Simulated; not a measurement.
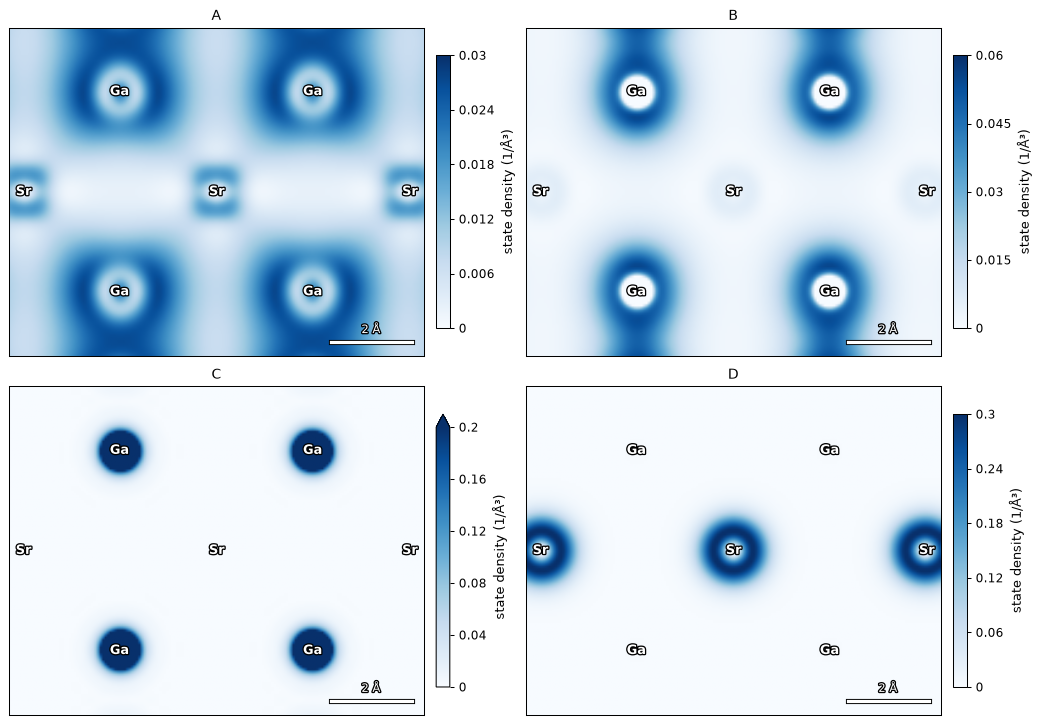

SrGa2: densities of the states in four energy windows, on the (110) plane of the conventional cell.

Space group P6/mmm; the calculation finds a residual pressure of about −3 GPa at this fixed cell. The cell comes from a database of computed structures, not from a measurement.

Level of theory: DFT LDA, scalar-relativistic, plane waves, PAW.

Core electrons are frozen (PAW), so the fields are smoothed inside the atomic spheres.

**The windows, about the Fermi level, are −17.43 to −17.20 eV, −14.8 to −14.0 eV, −5.9 to −3.0 eV and −1.2 to 0.0 eV. Which panel shows which?**

Panel A: −1.2 to 0.0 eV, the filled states just under the Fermi level, mainly Ga 4p (95 %).
Panel B: −5.9 to −3.0 eV, the middle third of the occupied valence band, mainly Ga 4p (50 %) and Ga 4s (45 %).
Panel C: −14.8 to −14.0 eV, a separate group of bands (semicore or deep states), mainly Ga 3d (over 95 %).
Panel D: −17.43 to −17.20 eV, a separate group of bands (semicore or deep states), mainly Sr 4p (over 95 %).
The characters are Löwdin shares on a minimal set of atomic orbitals. At the bottom of an sp band the diffuse p orbitals of such a set take a share of s-like charge between the atoms, so the p share there is overstated.

Timing: of two timed runs behind this (inputs of 3 atoms), the shorter needed 6.8 s of wall time and the longer 21 s, on one thread of Arm Neoverse V1. Launch command: `dft run input.yaml --threads 1 --pin off --max-ram 2560MiB --backend cpu --events-out ev --progress --plain --runs-dir out`. The hosts were shared, so the times are rough. The program was a development build.
